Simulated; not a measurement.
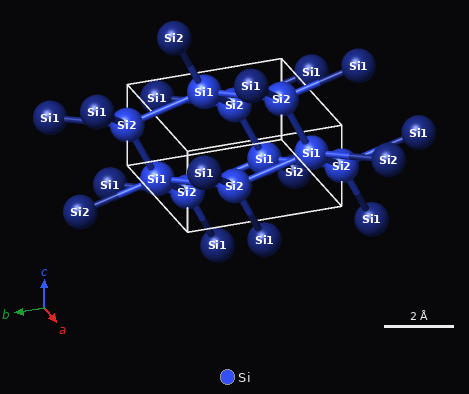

Figure 1. The structure as given in the input (ball-and-stick view of the cell 2 times as large as that of the calculation, set on its symmetry axes, seen at an oblique angle; neighbours outside the cell are drawn fainter; atoms are numbered from 1 in the order of the input).

# From Si to Ge

System: Si (I4₁/amd, 2 atoms in the cell).
Method of run A: DFT PBE, scalar-relativistic, plane waves, PAW, no spin polarisation.
System of run B: Ge (C2/c, 2 atoms in the cell).

On run A: The structure was made by swapping elements on the sites of another compound; it need not be a known phase. On run B: The structure derives from a Materials Project entry. It belongs to a series of runs on one base structure; here: a random strain and shift of atoms, as far as a chosen symmetry allows. Text and figures count atoms from 1; the logs count them from 0 in places.

## Input, run A
```yaml
crystal:
  lattice:
    - [-2.4225448805, 2.4225448805, 1.3149381874]
    - [2.4225448805, -2.4225448805, 1.3149381874]
    - [2.4225448805, 2.4225448805, -1.3149381874]
  atoms:
    - { symbol: Si, position: [0.25, 0.75, 0.5] }
    - { symbol: Si, position: [0.5, 0.5, 0.0] }
basis:
  ecutwfc: 420
kpoints:
  mp_grid: { grid: [8, 8, 8] }
hamiltonian:
  xc: pbe
scf:
  occupations: { method: gaussian, width: 0.1 }
output:
  forces: true
  stress: true
  eigenvalues: true
```

Launched with:
```bash
dft run input.yaml --threads 1 --pin off --max-ram 1331MiB --backend cpu --events-out ev --progress --plain --runs-dir out
```

Hardware: 1 thread of an Arm (aarch64) CPU, shared host.

## Output, shortened to warnings, some set-up lines, iterations and results (run A)
```
Basis set: ecut = 420 eV, 601 PW (Γ), exchange–correlation on 50×50×50 points (8 copies of the dense FFT grid, shifted against one another)
Symmetry: 16 space group operations
k-points: 59 of 512
Initial density: superposition of atomic densities (neutral atoms: chi_scale 0, normalization atom), corrected by the library's trained network
[...]
SCF iter   1: F=—  HF=-1271.013973 eV  |F-HF|=—  |Δ(HF+E_count)|=         —  Δρ=1.57e-3  dr2=2.88e-4  ethr=1.77e-3  ⟨swp⟩=5.2  Hψ=3804  notcnv=0
SCF iter   2: F=—  HF=-1271.014134 eV  |F-HF|=—  |Δ(HF+E_count)|=   1.61e-4  Δρ=9.24e-4  dr2=1.01e-4  ethr=3.60e-6  ⟨swp⟩=2.2  Hψ=1060  notcnv=0
SCF iter   3: F=—  HF=-1271.014228 eV  |F-HF|=—  |Δ(HF+E_count)|=   9.46e-5  Δρ=5.74e-5  dr2=7.39e-7  ethr=1.26e-6  ⟨swp⟩=2.0  Hψ=701  notcnv=0
SCF iter   4: F=—  HF=-1271.014230 eV  |F-HF|=—  |Δ(HF+E_count)|=   1.81e-6  Δρ=1.95e-5  dr2=6.10e-8  ethr=9.23e-9  ⟨swp⟩=1.2  Hψ=498  notcnv=0
SCF iter   5: F=-1271.014230 eV  HF=-1271.014230 eV  |F-HF|=2.34e-10  |Δ(HF+E_count)|=   3.43e-8  Δρ=1.34e-6  dr2=5.17e-10  ethr=7.62e-10  ⟨swp⟩=2.0  Hψ=702  notcnv=0
SCF iter   6: F=-1271.014230 eV  HF=-1271.014230 eV  |F-HF|=1.05e-11  |Δ(HF+E_count)|=  1.67e-10  Δρ=3.26e-7  dr2=2.59e-11  ethr=6.47e-12  ⟨swp⟩=1.3  Hψ=1535  notcnv=0
SCF 1 converged in 6 iterations: F = -1271.014230 eV  dr2 = 2.59e-11
SCF converged after 6 iterations
Free energy (F): -1271.014230 eV
Harris-Foulkes:  -1271.014230 eV  (|F-HF|=1.05e-11)
Internal energy: -1271.004231 eV  (E = F + TS)
E sigma→0 (E₀):  -1271.009230 eV
Entropy (-TS):   -0.010000 eV (-5.000 meV/atom)
Fermi energy:    9.537505 eV
--- Per-component energies (eV) ---
  E_band       = 32.984232
  E_kinetic    = 81.390992
  E_local      = -5.077868  (includes V_loc(G=0)·N_el)
  E_nonlocal   = 50.890652
  E_hartree    = 2.442277
  E_xc         = -111.351603
  E_vxc        = -94.832656  (∫ρ·V_xc dr)
  E_paw        = -1024.806678  (= ΣΔE_a)
  E_vpaw       = -4.271464  (= ΣTr[D̂ρ^β])
  E_aug_tail   = 0.000014  (compensation charges beyond the density's cutoff)
  E_ewald      = -264.492017
  E_smearing   = -0.010000  (= −TS)
  E_closure    = 0.000000  (closes the sum)
  Σ components = -1271.014230   (vs F -1271.014230, Δ=0.00e0)
--- Forces (eV/Å), atoms counted from 1 ---
  atom   1  Si     0.00000000     0.00000000     0.00000000
  atom   2  Si     0.00000000    -0.00000000     0.00000000
  max |Σ_I F_I| component: 2.08e-17 eV/Å
--- Stress (GPa, compression-positive) ---
       -3.169755      -0.000000       0.000000
       -0.000000      -3.169755       0.000000
        0.000000       0.000000       4.323406
  P = ⅓ Tr σ = -0.6720 GPa (-6.720 kbar)
```

The input of run B differs as follows (lines with − go, lines with + come):
```diff
-    - [-2.4225448805, 2.4225448805, 1.3149381874]
-    - [2.4225448805, -2.4225448805, 1.3149381874]
-    - [2.4225448805, 2.4225448805, -1.3149381874]
+    - [-2.5784309583, 2.591762275, 1.4068312044]
+    - [2.591762275, -2.5784309583, 1.4068312044]
+    - [2.6299207527, 2.6299207527, -1.3822705725]
-    - { symbol: Si, position: [0.25, 0.75, 0.5] }
-    - { symbol: Si, position: [0.5, 0.5, 0.0] }
+    - { symbol: Ge, position: [0.2582397701, 0.7417602299, 0.5] }
+    - { symbol: Ge, position: [0.4917602299, 0.5082397701, 0.0] }
-  mp_grid: { grid: [8, 8, 8] }
+  mp_grid: { grid: [14, 14, 10] }
```

What does this change do to the results?

The total energies belong to different systems, so their difference says nothing on which is more stable or more accurate. The pressure goes from −0.67 to 0.90 GPa. The largest force goes from 0.000 to 0.429 eV/Å. The volume per atom goes from 15.43 to 19.18 Å³. The number of SCF iterations is the same. The irreducible k-points go from 59 to 534. The plane waves at Γ go from 601 to 761.

## Output, shortened to warnings, some set-up lines, iterations and results (run B)
```
Basis set: ecut = 420 eV, 761 PW (Γ), exchange–correlation on 54×54×54 points (8 copies of the dense FFT grid, shifted against one another)
Symmetry: 4 space group operations
k-points: 534 of 1960
Initial density: superposition of atomic densities (neutral atoms: chi_scale 0, normalization atom), corrected by the library's trained network
[...]
SCF iter   1: F=—  HF=-8589.475864 eV  |F-HF|=—  |Δ(HF+E_count)|=         —  Δρ=1.28e-3  dr2=3.68e-4  ethr=1.77e-3  ⟨swp⟩=5.1  Hψ=39340  notcnv=0
SCF iter   2: F=—  HF=-8589.475501 eV  |F-HF|=—  |Δ(HF+E_count)|=   3.63e-4  Δρ=7.89e-4  dr2=1.55e-4  ethr=1.32e-6  ⟨swp⟩=2.7  Hψ=22799  notcnv=0
SCF iter   3: F=—  HF=-8589.475617 eV  |F-HF|=—  |Δ(HF+E_count)|=   1.16e-4  Δρ=3.40e-4  dr2=2.20e-5  ethr=5.55e-7  ⟨swp⟩=2.0  Hψ=17014  notcnv=0
SCF iter   4: F=—  HF=-8589.475586 eV  |F-HF|=—  |Δ(HF+E_count)|=   3.17e-5  Δρ=1.26e-4  dr2=3.18e-6  ethr=7.84e-8  ⟨swp⟩=2.0  Hψ=16346  notcnv=0
SCF iter   5: F=—  HF=-8589.475583 eV  |F-HF|=—  |Δ(HF+E_count)|=   2.63e-6  Δρ=3.67e-5  dr2=3.87e-7  ethr=1.14e-8  ⟨swp⟩=2.0  Hψ=15856  notcnv=0
SCF iter   6: F=-8589.475583 eV  HF=-8589.475583 eV  |F-HF|=3.58e-9  |Δ(HF+E_count)|=   2.38e-7  Δρ=4.79e-6  dr2=7.08e-9  ethr=3.57e-10  ⟨swp⟩=5.2  Hψ=37609  notcnv=0
SCF 1 converged in 6 iterations: F = -8589.475583 eV  dr2 = 7.08e-9
SCF converged after 6 iterations
Free energy (F): -8589.475583 eV
Harris-Foulkes:  -8589.475583 eV  (|F-HF|=3.58e-9)
Internal energy: -8589.472006 eV  (E = F + TS)
E sigma→0 (E₀):  -8589.473795 eV
Entropy (-TS):   -0.003577 eV (-1.789 meV/atom)
Fermi energy:    10.629318 eV
--- Per-component energies (eV) ---
  E_band       = -235.553925
  E_kinetic    = 221.162292
  E_local      = -4350.424867  (includes V_loc(G=0)·N_el)
  E_nonlocal   = 832.654873
  E_hartree    = 1903.792240
  E_xc         = -151.128033
  E_vxc        = -129.088315  (∫ρ·V_xc dr)
  E_paw        = -4035.197445  (= ΣΔE_a)
  E_vpaw       = -617.446206  (= ΣTr[D̂ρ^β])
  E_aug_tail   = 0.000671  (compensation charges beyond the density's cutoff)
  E_ewald      = -3010.331737
  E_smearing   = -0.003577  (= −TS)
  E_closure    = 0.000000  (closes the sum)
  Σ components = -8589.475583   (vs F -8589.475583, Δ=0.00e0)
--- Forces (eV/Å), atoms counted from 1 ---
  atom   1  Ge     0.30320172    -0.30320172     0.00000000
  atom   2  Ge    -0.30320172     0.30320172     0.00000000
  max |Σ_I F_I| component: 0.00e0 eV/Å
--- Stress (GPa, compression-positive) ---
        0.624592      -0.902386      -0.607252
       -0.902386       0.624592      -0.607252
       -0.607251      -0.607251       1.451023
  P = ⅓ Tr σ = 0.9001 GPa (9.001 kbar)
```

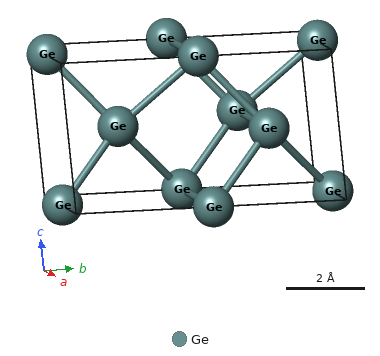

Figure 2. The input structure of run B (ball-and-stick view of the cell 2 times as large as that of the calculation, set on its symmetry axes, seen slightly off an axis).

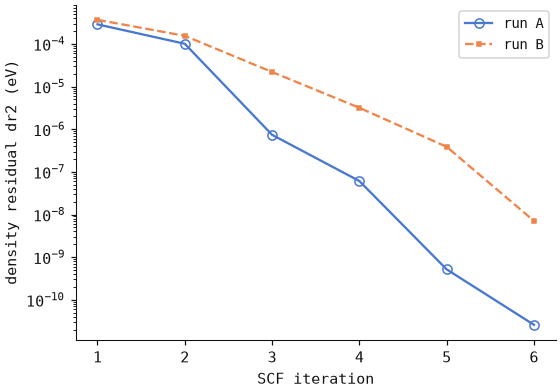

Figure 3. Convergence of the two runs: density residual dr2 against the SCF iteration. Run A takes 6 iterations in all, and run B takes 6.

## The two runs side by side

| quantity | run A | run B |
| --- | --- | --- |
| outcome | converged | converged |
| free energy per atom (eV) | −635.5071 | −4294.7378 |
| energy per atom, smearing taken to zero (eV) | −635.5046 | −4294.7369 |
| gap on the mesh (eV) | 0.00 | 0.00 |
| pressure (GPa) | −0.67 | 0.90 |
| volume per atom (Å³) | 15.43 | 19.18 |
| largest force (eV/Å) | 0.000 | 0.429 |
| SCF iterations | 6 | 6 |
| irreducible k-points | 59 | 534 |
| plane waves at Γ | 601 | 761 |
| wall time (shared host) | 1.2 s | 22 s |
